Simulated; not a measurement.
The calculation's input:

```
crystal:
  lattice:
    - [1.813001, -1.813001, 0.0]
    - [1.813001, 0.0, -1.813001]
    - [7.3963415673, 7.3963415673, 7.3963415673]
  atoms:
    - { symbol: B, position: [0.6666666667, 0.6666666667, 0.0612476469] }
    - { symbol: B, position: [0.0, 0.0, 0.8783187099] }
    - { symbol: B, position: [0.3333333333, 0.3333333333, 0.2246618595] }
    - { symbol: B, position: [0.6666666667, 0.6666666667, 0.5514902847] }
    - { symbol: B, position: [0.0, 0.0, 0.3880760721] }
    - { symbol: B, position: [0.3333333333, 0.3333333333, 0.7149044973] }
    - { symbol: "N", position: [0.6666666667, 0.6666666667, 0.4289296252] }
    - { symbol: "N", position: [1.0, 1.0, 0.2655154126] }
    - { symbol: "N", position: [0.3333333333, 0.3333333333, 0.5923438378] }
    - { symbol: "N", position: [0.6666666667, 0.6666666667, 0.919172263] }
    - { symbol: "N", position: [0.0, 0.0, 0.7557580504] }
    - { symbol: "N", position: [0.3333333333, 0.3333333333, 0.1021012] }
basis:
  ecutwfc: 500
kpoints:
  mp_grid: { grid: [10, 10, 2] }
hamiltonian:
  xc: r2scan
scf:
  occupations: { method: gaussian, width: 0.05 }
output:
  forces: true
  stress: true
  eigenvalues: true
  write_density: true
  write_potential: true
  elf: true
  volumetric_format: npy
```

Launched as:

```sh
dft run input.yaml --threads 2 --pin off --max-ram 5120MiB --backend cpu --events-out ev --progress --plain --runs-dir out
```

Below, planes, directions and counts refer to the conventional cell (a = 2.56 Å, b = 2.56 Å, c = 12.81 Å, α = 90.00°, β = 90.00°, γ = 120.00°).

Space group P3m1; a cell that goes back to a database of computed crystals (as listed there, or changed since), not necessarily the ambient phase; not relaxed (largest force 1.9 eV/Å); computed pressure about −10 GPa in this cell.

Level of theory: DFT r2SCAN, scalar-relativistic, plane waves, PAW.

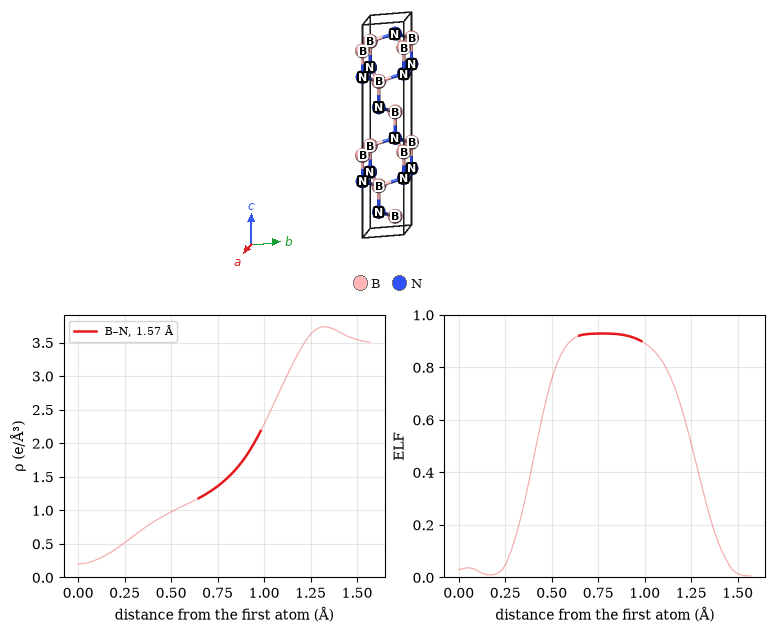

BN. Valence pseudo-density and electron localisation function along straight lines between neighbouring atoms. Thin, pale parts lie inside the atomic spheres. The structure is drawn too.

In a PAW calculation such maps are meaningful between the atoms, not at the nuclei.

Question: What can be read from the curves?

Answer: B–N (1.57 Å): the density is about 1.4 e/Å³ at the midpoint; the ELF peaks at about 0.95 between the atoms; a shared but strongly polarised pair.

Time and hardware: the r2SCAN single point behind this (12 atoms in its input) took 4.6 s of wall time on 2 threads of Intel Xeon 6975P-C (Granite Rapids), with a peak memory of 0.5 GiB. The host was shared, and the program was a development build.
